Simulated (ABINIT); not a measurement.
# Single-point calculation, with input and output: Ti

System: Ti (Fm-3m, 1 atom in the cell).
Method: Kohn-Sham DFT of a periodic cell, revPBE, JTH PAW PBE v2.0, no spin polarisation (ABINIT 10.8.3).

The structure derives from an entry of the Crystallography Open Database.

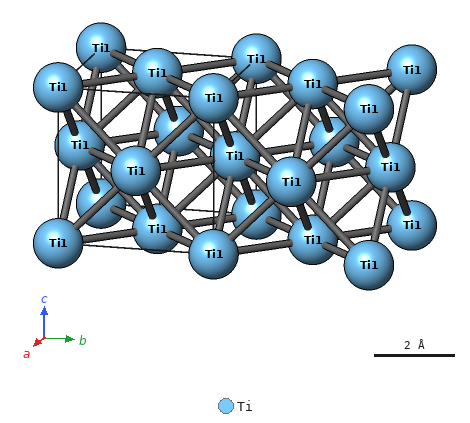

Figure 1. The structure (ball-and-stick view of the cell 4 times as large as that of the calculation, set on its symmetry axes, repeated 1 × 2 × 1, seen slightly off an axis; atoms are numbered from 1 in the order of the input). An atom can appear more than once, as a periodic image. Near neighbours in the periodic cell (some may lie outside the picture): Ti has 12 Ti at 2.87 Å.

**Input file**
```
# Pseudopotentials
pp_dirpath "./"
pseudos "Ti.GGA_PBE-JTH.xml"

# Structure
acell 2.8708535316 2.8708535316 2.8708535316 Angstrom
rprim
     0.0000000000     0.7071067812     0.7071067812
     0.7071067812     0.0000000000     0.7071067812
     0.7071067812     0.7071067812     0.0000000000
ntypat 1
znucl 22
natom 1
typat 1
xred
     0.0000000000     0.0000000000     0.0000000000

# Plane-wave basis
ecut 18.0
pawecutdg 36.0
pawxcdev 0

# k points
kptopt 1
ngkpt 11 11 11
nshiftk 1
shiftk 0.0 0.0 0.0

# Exchange and correlation
ixc 14

# Bands and occupations
nband 10
occopt 3
tsmear 0.00183747

# SCF cycle
nstep 100
tolvrs 1.0e-9

# Output
iomode 3
prtwf 0
prtden 0
prteig 0
prtebands 0
enunit 1
```

Run on 1 thread of Arm Neoverse V1, 24 GiB of memory available, shared host.

Command:
```bash
abinit run.abi > log 2>&1
```

**Log**
```
.Version 10.8.3 of ABINIT
 Symmetries : space group Fm -3 m (#225); Bravais cF (face-center cubic)
================================================================================
 Values of the parameters that define the memory need of the present run
     intxc =       0    ionmov =       0      iscf =      17    lmnmax =      18
     lnmax =       6     mgfft =      24  mpssoang =       3    mqgrid =    3001
     natom =       1  nloc_mem =       2    nspden =       1   nspinor =       1
    nsppol =       1      nsym =      48    n1xccc =       1    ntypat =       1
    occopt =       3   xclevel =       2
       mpw =         428          nfft =       13824          nkpt =          56
 PAW method is used; the additional fine FFT grid is defined by:
   mgfftf=        30    nfftf =     27000
================================================================================
================================================================================

--------------------------------------------------------------------------------
------------- Echo of variables that govern the present computation ------------
--------------------------------------------------------------------------------
 -outvars: echo values of preprocessed input variables --------
            acell      5.4251269223E+00  5.4251269223E+00  5.4251269223E+00 Bohr
              amu      4.78800000E+01
             ecut      1.80000000E+01 Hartree
           enunit           1
                       outvar_i_n : Printing only first  50 k-points.
              ixc          14
                       outvar_i_n : Printing only first  50 k-points.
         kptrlatt       11    0    0      0   11    0      0    0   11
          kptrlen      5.96763961E+01
            natom           1
            nband          10
            ngfft          24      24      24
          ngfftdg          30      30      30
             nkpt          56
            nstep         100
             nsym          48
           ntypat           1
                       prtocc : prtvol=0, do not print more k-points.
           occopt           3
        pawecutdg      3.60000000E+01 Hartree
         pawxcdev           0
           prtden           0
        prtebands           0
           prteig           0
            prtwf           0
            rprim      0.0000000000E+00  7.0710678120E-01  7.0710678120E-01
                       7.0710678120E-01  0.0000000000E+00  7.0710678120E-01
                       7.0710678120E-01  7.0710678120E-01  0.0000000000E+00
          spgroup         225
           tolvrs      1.00000000E-09
           tsmear      1.83747000E-03 Hartree
            typat      1
           useylm           1
                       outvars : Printing only first  50 k-points.
            znucl       22.00000

================================================================================

 chkinp: Checking input parameters for consistency.

================================================================================
== DATASET  1 ==================================================================

--- !DatasetInfo
iteration_state: {dtset: 1, }
dimensions: {natom: 1, nkpt: 56, mband: 10, nsppol: 1, nspinor: 1, nspden: 1, mpw: 428, }
cutoff_energies: {ecut:  18.0, pawecutdg:  36.0, }
electrons: {nelect:   1.20000000E+01, charge:   0.00000000E+00, occopt:   3.00000000E+00, tsmear:   1.83747000E-03, }
meta: {optdriver: 0, ionmov: 0, optcell: 0, iscf: 17, paral_kgb: 0, }
...

 Exchange-correlation functional for the present dataset will be:
  GGA: revPBE functional - ixc=14
  Zhang and Yang, PRL 80, 890 (1998)

 Real(R)+Recip(G) space primitive vectors, cartesian coordinates (Bohr,Bohr^-1):
 R(1)=  0.0000000  3.8361440  3.8361440  G(1)= -0.1303392  0.1303392  0.1303392
 R(2)=  3.8361440  0.0000000  3.8361440  G(2)=  0.1303392 -0.1303392  0.1303392
 R(3)=  3.8361440  3.8361440  0.0000000  G(3)=  0.1303392  0.1303392 -0.1303392
 Unit cell volume ucvol=  1.1290540E+02 bohr^3
 Angles (23,13,12)=  6.00000000E+01  6.00000000E+01  6.00000000E+01 degrees

 Coarse grid specifications (used for wave-functions):

 getcut: wavevector=  0.0000  0.0000  0.0000  ngfft=  24  24  24
         ecut(hartree)=     18.000   => boxcut(ratio)=   2.31633

 getcut : COMMENT -
  Note that boxcut > 2.2 ; recall that boxcut=Gcut(box)/Gcut(sphere) = 2
  is sufficient for exact treatment of convolution.
  Such a large boxcut is a waste : you could raise ecut
  e.g. ecut=   24.144179 Hartrees makes boxcut=2

 Fine grid specifications (used for densities):

 getcut: wavevector=  0.0000  0.0000  0.0000  ngfft=  30  30  30
         ecut(hartree)=     36.000   => boxcut(ratio)=   2.04964

--- Pseudopotential description ------------------------------------------------
- pspini: atom type   1  psp file is ./Ti.GGA_PBE-JTH.xml
 Pseudopotential format is: paw10
 basis_size (lnmax)=  6 (lmn_size= 18), orbitals=   0   0   1   1   2   2
 Spheres core radius: rc_sph= 2.30802695
 Shapefunction is BESSEL type: shapef(r,l)=aa(1,l)*jl(q(1,l)*r)+aa(2,l)*jl(q(2,l)*r)
 Radius for shape functions =  2.01037111
 Compensation charge density is not taken into account in XC energy/potential

   3.05946380E+02                                ecore*ucvol(ha*bohr**3)
--------------------------------------------------------------------------------

================================================================================

--- !BeginCycle
iteration_state: {dtset: 1, }
solver: {iscf: 17, nstep: 100, nline: 4, wfoptalg: 10, }
tolerances: {tolvrs: 1.00E-09, }
...

     iter   Etot(hartree)      deltaE(h)  residm     nres2
 ETOT  1  -57.618156189774    -5.762E+01 7.835E+00 4.561E+00
 ETOT  2  -58.608578753809    -9.904E-01 2.118E-01 3.601E+00
 ETOT  3  -58.595451113752     1.313E-02 1.025E-02 2.165E-01
 ETOT  4  -58.595183687990     2.674E-04 6.158E-03 4.868E-03
 ETOT  5  -58.595247153347    -6.347E-05 2.725E-04 3.811E-05
 ETOT  6  -58.595247449756    -2.964E-07 9.814E-05 2.072E-05
 ETOT  7  -58.595247393871     5.588E-08 6.919E-05 6.535E-07
 ETOT  8  -58.595247392756     1.116E-09 1.700E-05 1.855E-08
 ETOT  9  -58.595247392738     1.724E-11 1.612E-05 6.488E-11

 At SCF step    9       nres2   =  6.49E-11 < tolvrs=  1.00E-09 =>converged.

 Cartesian components of stress tensor (hartree/bohr^3)
  sigma(1 1)= -2.29605543E-04  sigma(3 2)=  0.00000000E+00
  sigma(2 2)= -2.29605543E-04  sigma(3 1)=  0.00000000E+00
  sigma(3 3)= -2.29605543E-04  sigma(2 1)=  0.00000000E+00

--- !ResultsGS
iteration_state: {dtset: 1, }
comment   : Summary of ground state results
lattice_vectors:
- [  0.0000000,   3.8361440,   3.8361440, ]
- [  3.8361440,   0.0000000,   3.8361440, ]
- [  3.8361440,   3.8361440,   0.0000000, ]
lattice_lengths: [   5.42513,    5.42513,    5.42513, ]
lattice_angles: [ 60.000,  60.000,  60.000, ] # degrees, (23, 13, 12)
lattice_volume:   1.1290540E+02
convergence: {deltae:  1.724E-11, res2:  6.488E-11, residm:  1.612E-05, diffor: null, }
etotal    :  -5.85952474E+01
entropy   :   0.00000000E+00
fermie    :   2.96209195E-01
cartesian_stress_tensor: # hartree/bohr^3
- [ -2.29605543E-04,   0.00000000E+00,   0.00000000E+00, ]
- [  0.00000000E+00,  -2.29605543E-04,   0.00000000E+00, ]
- [  0.00000000E+00,   0.00000000E+00,  -2.29605543E-04, ]
pressure_GPa:   6.7552E+00
xred      :
- [  0.0000E+00,   0.0000E+00,   0.0000E+00, Ti]
cartesian_forces: # hartree/bohr
- [ -0.00000000E+00,  -0.00000000E+00,  -0.00000000E+00, ]
force_length_stats: {min:   0.00000000E+00, max:   0.00000000E+00, mean:   0.00000000E+00, }
...

 Integrated electronic density in atomic spheres:
 ------------------------------------------------
 Atom  Sphere_radius  Integrated_density
    1        2.30803         10.19327599

================================================================================

 ----iterations are completed or convergence reached----

 Mean square residual over all n,k,spin=   42.161E-09; max=  16.124E-06
 reduced coordinates (array xred) for    1 atoms
       0.000000000000      0.000000000000      0.000000000000
 rms dE/dt=  0.0000E+00; max dE/dt=  0.0000E+00; dE/dt below (all hartree)
    1       0.000000000000      0.000000000000      0.000000000000

 cartesian coordinates (angstrom) at end:
    1      0.00000000000000     0.00000000000000     0.00000000000000

 cartesian forces (hartree/bohr) at end:
    1     -0.00000000000000    -0.00000000000000    -0.00000000000000
 frms,max,avg= 0.0000000E+00 0.0000000E+00   0.000E+00  0.000E+00  0.000E+00 h/b

 cartesian forces (eV/Angstrom) at end:
    1     -0.00000000000000    -0.00000000000000    -0.00000000000000
 frms,max,avg= 0.0000000E+00 0.0000000E+00   0.000E+00  0.000E+00  0.000E+00 e/A
 length scales=  5.425126922319  5.425126922319  5.425126922319 bohr
              =  2.870853531600  2.870853531600  2.870853531600 angstroms
 Fermi (or HOMO) energy (eV) =   8.06026   Average Vxc (eV)= -11.14778
 Eigenvalues (   eV  ) for nkpt=  56  k points:
 kpt#   1, nband= 10, wtk=  0.00075, kpt=  0.0000  0.0000  0.0000 (reduced coord)
 -48.63118  -24.41210  -24.41210  -24.41210    1.88895    8.97677    8.97677    8.97677
  10.70881   10.70881
 prteigrs : prtvol=0 or 1, do not print more k-points.

--- !EnergyTerms
iteration_state     : {dtset: 1, }
comment             : Components of total free energy in Hartree
kinetic             :  7.74962904245743E+00
hartree             :  1.12561538804147E+01
xc                  : -3.24304208317742E+00
Ewald energy        : -4.30262871087557E+01
psp_core            :  2.70975862394395E+00
local_psp           : -3.39164820842249E+01
PAW spherical_terms : -1.24560170682928E-01
internal            : -5.85948299000249E+01
'-kT*entropy'       : -4.17951289586144E-04
total_energy        : -5.85952478513145E+01
total_energy_eV     : -1.59445792146111E+03
...

--- !EnergyTermsDC
iteration_state     : {dtset: 1, }
comment             : '"Double-counting" decomposition of free energy'
band_energy         : -8.06931286508841E+00
Ewald energy        : -4.30262871087557E+01
psp_core            :  2.70975862394395E+00
xc_dc               : -1.08860275673903E+01
PAW spherical_terms :  6.77039475841640E-01
internal            : -5.85948294414488E+01
'-kT*entropy'       : -4.17951289586144E-04
total_energy_dc     : -5.85952473927384E+01
total_energy_dc_eV  : -1.59445790898262E+03
...

--- !EnergyTermsWithPAWCore
iteration_state     : {dtset: 1, }
comment             : 'Components of total free energy, including PAW core contributions'
Total energy        : -8.53922376454403E+02
Total energy DC     : -8.53922375995827E+02
Total energy (eV)   : -2.32364116097867E+04
Total energy DC (eV): -2.32364115973083E+04
...

 Cartesian components of stress tensor (hartree/bohr^3)
  sigma(1 1)= -2.29605543E-04  sigma(3 2)=  0.00000000E+00
  sigma(2 2)= -2.29605543E-04  sigma(3 1)=  0.00000000E+00
  sigma(3 3)= -2.29605543E-04  sigma(2 1)=  0.00000000E+00

-Cartesian components of stress tensor (GPa)         [Pressure=  6.7552E+00 GPa]
- sigma(1 1)= -6.75522830E+00  sigma(3 2)=  0.00000000E+00
- sigma(2 2)= -6.75522830E+00  sigma(3 1)=  0.00000000E+00
- sigma(3 3)= -6.75522830E+00  sigma(2 1)=  0.00000000E+00

== END DATASET(S) ==============================================================
================================================================================

 -outvars: echo values of variables after computation  --------
            acell      5.4251269223E+00  5.4251269223E+00  5.4251269223E+00 Bohr
           etotal     -5.8595247393E+01
            fcart     -0.0000000000E+00 -0.0000000000E+00 -0.0000000000E+00
            rprim      0.0000000000E+00  7.0710678120E-01  7.0710678120E-01
                       7.0710678120E-01  0.0000000000E+00  7.0710678120E-01
                       7.0710678120E-01  7.0710678120E-01  0.0000000000E+00
           strten     -2.2960554318E-04 -2.2960554318E-04 -2.2960554318E-04
                       0.0000000000E+00  0.0000000000E+00  0.0000000000E+00
 Calculation completed.
```

**Results in brief**

| quantity | value |
| --- | --- |
| outcome | converged |
| space group (tolerance 0.01 Å) | Fm-3m (225) |
| electrons treated | 12 |
| free energy | −1594.4579 eV |
| Fermi energy | 8.060 eV |
| gap on the k-point mesh | none (metallic) |
| pressure | 6.76 GPa |
| largest force (length of the vector) | under 0.001 eV/Å |
| wall time | 8.2 s |
| peak memory | 0.09 GiB |

**Remarks**

The cell is under a pressure of 6.8 GPa at this level, so it is not at its volume of zero pressure.
